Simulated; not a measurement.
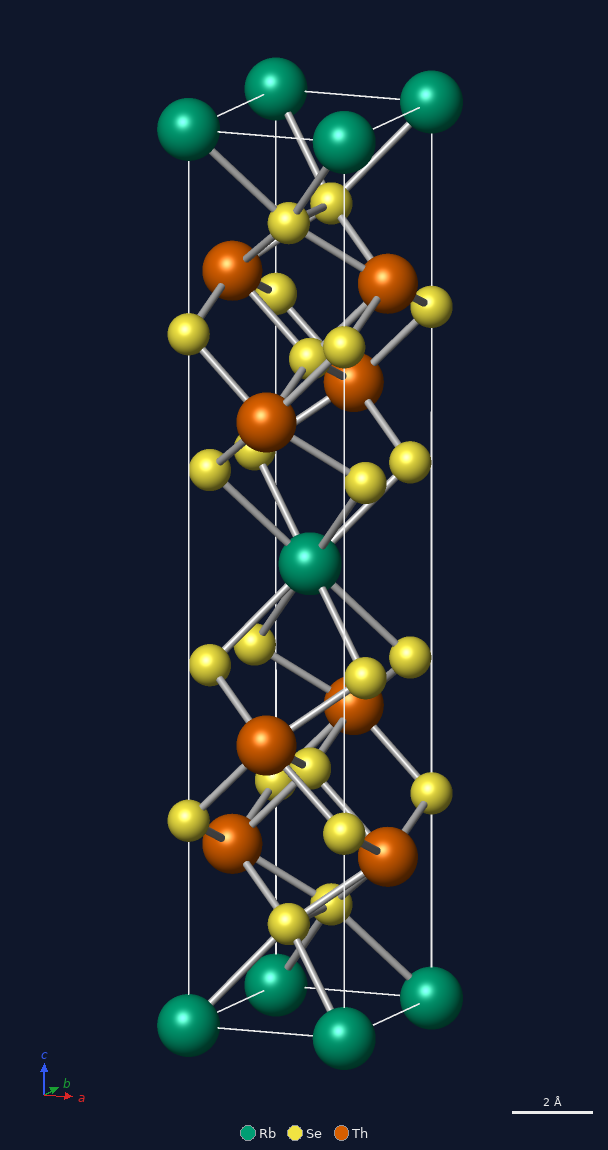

The figure gives a ball-and-stick picture of the atoms, viewed slightly off an axis. The lines enclose the conventional unit cell; boundary atoms appear with their images.

RbTh$_{2}$Se$_{6}$, space group Immm (No. 71), a = 4.253 Å, b = 5.616 Å, c = 22.991 Å, α = 90.00°, β = 90.00°, γ = 90.00°. Source of the structure: a structure listed in the Materials Project. Earlier steps of the study may have refined or changed the cell and positions. It went into a calculation with the program.

This one geometry was computed with an electronic-structure code (DFT, plane waves, PAW) at three levels of theory: PBEsol, PBE and LDA.

### Which level gives the highest pressure at this volume, and what does that say about its equilibrium volume?

Highest: PBE (0.0 GPa), which points to the largest equilibrium volume. Lowest, with the smallest volume: LDA (-3.9 GPa). Levels within 0.5 GPa of each other can't be told apart.

### How does the band gap change with the level of theory?

All levels give a metal.

### Collect the results in a table.

| level | cutoff (eV) | k-mesh of the run's cell | gap (eV) | pressure (GPa) |
| --- | --- | --- | --- | --- |
| PBEsol | 420 | 8×8×8 | metal | -2.5 |
| PBE | 420 | 8×8×8 | metal | 0.0 |
| LDA | 420 | 8×8×8 | metal | -3.9 |

Gaps are taken on the k-mesh, the band path or extra points of each run.

Wall times with 9 atoms in the input: LDA single point, 50 s; PBEsol single point, 52 s; PBE single point, 3.5 min. They ran on 4 threads of Intel Xeon Platinum 8259CL (Skylake/Cascade Lake). The times give a sense of scale, and aren't a controlled comparison. The hosts were shared with other jobs. The program was a development build.
